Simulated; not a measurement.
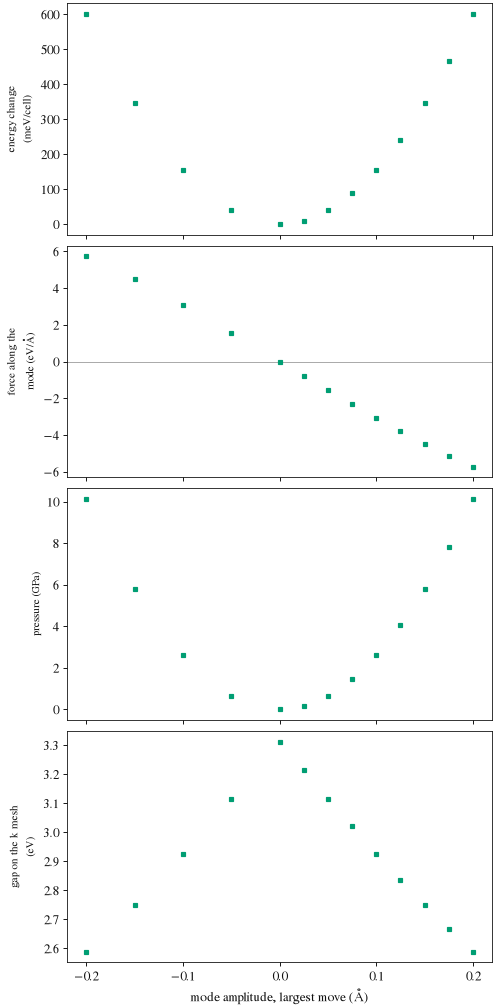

Computed with an electronic-structure code: a normal mode of the cell frozen into a crystal at growing amplitude, by plane-wave density functional theory with PAW datasets, free energies less that of the undisturbed cell, pressure positive in compression; scalar-relativistic. Level: PBE, no spin polarisation.

| setting | value |
| --- | --- |
| wave cutoff | 420 eV |
| k mesh | 10×10×10 |
| occupations | Gaussian |
| smearing width | 0.05 eV |
| k shift | (0, 0, 0) (mesh steps) |
| start | relaxed |

The given structure:
```xyz
2
Lattice="0.0000 2.2016 2.2016 2.2016 0.0000 2.2016 2.2016 2.2016 0.0000" Properties=species:S:1:pos:R:3 pbc="T T T"
Al    0.0000    0.0000    0.0000
N     3.3024    3.3024    3.3024
```

Displacement pattern for amplitude 1 (x, y, z for each atom, in the order of the cell):
```json
{"atom": "Al1", "x": "-0.52", "y": "0.00", "z": "0.00"}
{"atom": "N2", "x": "1.00", "y": "0.00", "z": "0.00"}
```

Energy change, force along the mode, pressure and gap on the k mesh against mode amplitude for AlN, space group F-43m (No. 216).

The points at mode amplitude −0.15, −0.05, 0.1 and 0.2 follow from computed ones by symmetry.

The energy rises on both sides of the starting structure, which is therefore the lowest of these points. The energy change is 601.6 meV/cell at mode amplitude −0.200 Å and 601.6 meV/cell at 0.200 Å; the lowest computed point is at mode amplitude 0.000 Å (0.0 meV/cell). The force along the mode falls from 5.7 eV/Å at mode amplitude −0.200 Å to −5.7 eV/Å at 0.200 Å, and changes sign near 0.000 Å. The pressure goes from 10.1 GPa at mode amplitude −0.200 Å to 10.1 GPa at 0.200 Å, not monotonically, with a low of 0.0 GPa at 0.000 Å. The gap on the k mesh stays open and runs from 2.588 eV at mode amplitude −0.200 Å to 2.588 eV at 0.200 Å, with its largest value, 3.312 eV, at 0.000 Å.

Timing: 9 of the runs behind this (PBE single point; inputs of 2 atoms) took 1.1 to 1.6 s of wall time each (median 1.2 s), on 1 to 2 threads of AMD EPYC 7R43 (Zen 3) or Intel Xeon Platinum 8488C (Sapphire Rapids). Launch command of the longest: `dft run input.yaml --threads 2 --pin off --max-ram 5120MiB --backend cpu --events-out ev --progress --plain --runs-dir out`. The hosts were shared, and the program was a development build.
